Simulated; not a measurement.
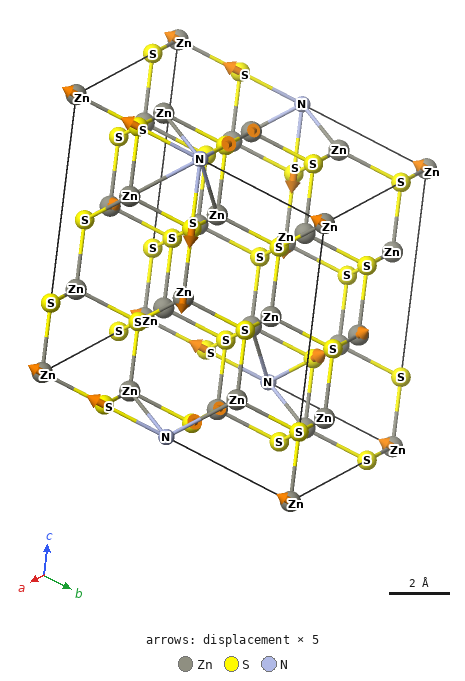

This is a relaxation of a defect cell of composition Zn$_{16}$S$_{16}$N. The starting structure is drawn; orange arrows show the displacements, magnified 5 times.

Style: ball-and-stick. Shown: the cell of the calculation, slightly off an axis.

Case: N interstitial, charge +0, atoms relaxed at the host's cell.

Method: DFT PBE, scalar-relativistic, plane waves, PAW.

The input:
```yaml
crystal:
  lattice:
    - [-5.4423087469, -5.4423087469, 5.4423087469]
    - [5.4423087469, 5.4423087469, 5.4423087469]
    - [-5.4423087469, 5.4423087469, -5.4423087469]
  atoms:
    - { symbol: Zn, position: [0.25, 0.5, 0.25], spin: 0.091 }
    - { symbol: Zn, position: [0.5, 0.5, 0.0] }
    - { symbol: Zn, position: [0.25, 0.75, 0.0], spin: 0.091 }
    - { symbol: Zn, position: [0.75, 0.5, 0.75], spin: 0.091 }
    - { symbol: Zn, position: [0.5, 0.75, 0.75] }
    - { symbol: Zn, position: [0.25, 0.0, 0.75] }
    - { symbol: Zn, position: [0.0, 0.5, 0.5] }
    - { symbol: Zn, position: [0.75, 0.75, 0.5] }
    - { symbol: Zn, position: [0.5, 0.0, 0.5] }
    - { symbol: Zn, position: [0.25, 0.25, 0.5] }
    - { symbol: Zn, position: [0.0, 0.75, 0.25], spin: 0.091 }
    - { symbol: Zn, position: [0.75, 0.0, 0.25] }
    - { symbol: Zn, position: [0.5, 0.25, 0.25] }
    - { symbol: Zn, position: [0.0, 0.0, 0.0] }
    - { symbol: Zn, position: [0.75, 0.25, 0.0], spin: 0.091 }
    - { symbol: Zn, position: [0.0, 0.25, 0.75], spin: 0.091 }
    - { symbol: S, position: [0.0, 0.25, 0.0], spin: 0.091 }
    - { symbol: S, position: [0.25, 0.25, 0.75] }
    - { symbol: S, position: [0.0, 0.5, 0.75], spin: 0.091 }
    - { symbol: S, position: [0.5, 0.25, 0.5] }
    - { symbol: S, position: [0.25, 0.5, 0.5] }
    - { symbol: S, position: [0.0, 0.75, 0.5] }
    - { symbol: S, position: [0.75, 0.25, 0.25] }
    - { symbol: S, position: [0.5, 0.5, 0.25] }
    - { symbol: S, position: [0.25, 0.75, 0.25], spin: 0.091 }
    - { symbol: S, position: [0.0, 0.0, 0.25] }
    - { symbol: S, position: [0.75, 0.5, 0.0], spin: 0.091 }
    - { symbol: S, position: [0.5, 0.75, 0.0] }
    - { symbol: S, position: [0.25, 0.0, 0.0] }
    - { symbol: S, position: [0.75, 0.75, 0.75] }
    - { symbol: S, position: [0.5, 0.0, 0.75] }
    - { symbol: S, position: [0.75, 0.0, 0.5] }
    - { symbol: "N", position: [0.0, 0.5, 0.0], spin: 0.091 }
  host:
    lattice:
      - [0.0, 2.7211543734, 2.7211543734]
      - [2.7211543734, 0.0, 2.7211543734]
      - [2.7211543734, 2.7211543734, 0.0]
    atoms:
      - { symbol: Zn, position: [0.0, 0.0, 0.0] }
      - { symbol: S, position: [0.25, 0.25, 0.25] }
basis:
  ecutwfc: 420
  xc_grid: 2
kpoints:
  mp_grid: { grid: [2, 2, 2], shift: [0.0, 0.0, 0.0] }
hamiltonian:
  xc: pbe
scf:
  occupations: { method: gaussian, width: 0.01 }
output:
  forces: true
  stress: false
  eigenvalues: true
  populations: true
  charged_corrections:
    defect_position: [0.0, 0.5, 0.0]
    epsilon: [[9.3732, 0.0, 0.0], [0.0, 9.3732, 0.0], [0.0, 0.0, 9.3732]]
  write_density: true
  write_potential: true
  elf: true
  volumetric_format: npy
magnetization:
  spin_polarized: true
relax:
  adjacent_minimum: "off"
  f_tol: 0.025
  max_steps: 45
```

Launched with:
```bash
dft run input.yaml --threads 4 --pin off --max-ram 8192MiB --backend cpu --events-out ev --progress --plain --runs-dir out
```

### What did the optimiser do to the structure, and how much energy did it gain?

The largest moves, 0.14 Å, are those of S17, S19, S25 and S27. S17 goes along −b. By element the largest moves are S 0.14 Å, Zn 0.11 Å. N stays in place. The cell stays as it was. Near-neighbour distances that change, for instance: S17–N33 2.357 → 2.493 Å, Zn11–S25 2.357 → 2.393 Å, Zn14–S17 2.357 → 2.328 Å, Zn11–N33 2.721 → 2.697 Å. Bond angles that change, for instance: S25–Zn11–S27 109.5° → 116.6°, Zn4–S27–Zn11 109.5° → 105.7°, Zn2–S27–Zn4 109.5° → 113.0°. After 3 geometry steps the energy has fallen by 0.263 eV per cell of the calculation. The largest force component goes from 0.54 to 0.012 eV/Å. The run took 74 s on 4 threads of Arm Neoverse V2, with other jobs on the host, peak memory 2.4 GiB.
